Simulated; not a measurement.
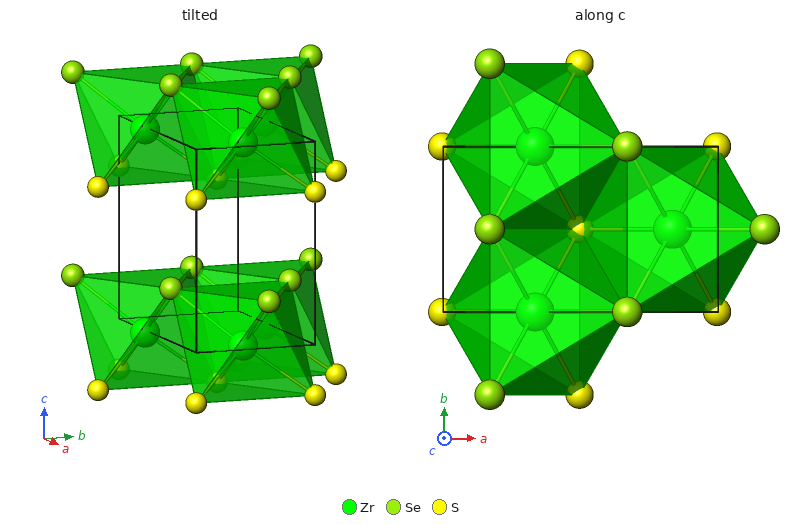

Shown here is a polyhedral view of the crystal, taken slightly off an axis and along the c axis. Lines trace the edges of the conventional unit cell. A few atoms beyond the faces are included.

ZrSeS, space group Cm (No. 8), a = 6.200 Å, b = 3.731 Å, c = 6.027 Å, α = 90.00°, β = 90.00°, γ = 90.00°. Provenance: a structure listed in the Materials Project. The cell was then strained or its atoms displaced on purpose. An electronic-structure calculation with the program was run on it.

This one geometry was computed with an electronic-structure code (DFT, plane waves, PAW) at three levels of theory: r2SCAN, HSE06 and PBE.

How does the band gap change with the level of theory?

Answer. PBE: a gap of 0.16 eV, indirect; r2SCAN: a gap of 0.45 eV, indirect; HSE06: a gap of 0.80 eV, indirect.

Collect the results in a table.

Answer.
| level | cutoff (eV) | k-mesh of the run's cell | gap (eV) | pressure (GPa) |
| --- | --- | --- | --- | --- |
| r2SCAN | 500 | 12×12×4 | 0.45 | 3.5 |
| HSE06 | 420 | 6×6×4 | 0.80 | 2.7 |
| PBE | 420 | 12×12×4 | 0.16 | 3.8 |

Gaps are taken on the k-mesh, the band path or extra points of each run.

Wall times with 3 atoms in the input: PBE single point, 2.6 s; r2SCAN single point, 5.1 s; HSE06 single point, 42 s. They ran on 4 threads of AMD EPYC 9R45 (Zen 5). This isn't a like-for-like benchmark. The hosts were shared, so the times are rough. The program was a development build.
